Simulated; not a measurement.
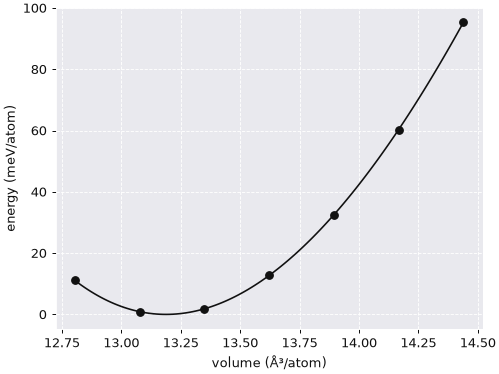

Plotted: energy against volume for Ta₂N, space group P-3m1 (No. 164).

Structure:
```yaml
crystal:
  lattice:
    - [3.11286, 0.00000, 0.00000]
    - [-1.55643, 2.69582, 0.00000]
    - [0.00000, 0.00000, 4.86984]
  atoms:
    - { symbol: Ta, position: [0.33333, 0.66667, 0.25471] }
    - { symbol: Ta, position: [0.66667, 0.33333, 0.74529] }
    - { symbol: N, position: [0.00000, 0.00000, 0.00000] }
```

Computed with an electronic-structure code: plane-wave DFT, no spin polarisation; energies at scaled volumes of the given cell, shape and fractions fixed, counted from the fit's minimum, third-order Birch-Murnaghan fit. Level: PBEsol.

k mesh 10×10×6; occupations Fermi–Dirac; smearing width 0.05 eV; potentials built-in PAW; wave cutoff 420 eV; density cutoff 1680 eV.

This calculation gives: equilibrium volume 13.19 Å³/atom and bulk modulus 302 GPa.

Now the level changes from PBEsol to LDA. How do these quantities change?

The equilibrium volume falls from 13.19 to 12.94 Å³/atom (−1.9 %) and the bulk modulus rises from 302 to 317 GPa (+5.0 %).

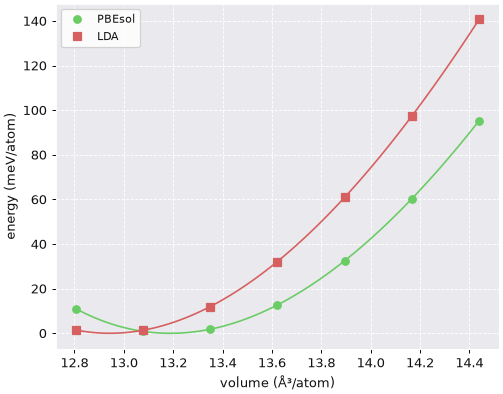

The two results together.

For both, limits of the calculation: the atomic fractions, and in a volume scan the shape, are frozen while scaling, which makes layered, chain and framework solids too stiff.

V0 and the bulk modulus come from third-order Birch–Murnaghan fits.

Wall times with 3 atoms in the input: PBEsol single point (7 runs), 2.4 to 3.4 s each; LDA single point (7 runs), 2.6 to 3.5 s each; PBEsol equation of state, 20 s; LDA equation of state, 21 s. They ran on one thread of Intel Xeon at 2.3 GHz. The times give a sense of scale, and aren't a controlled comparison. The hosts were shared with other jobs. The program was a development build.
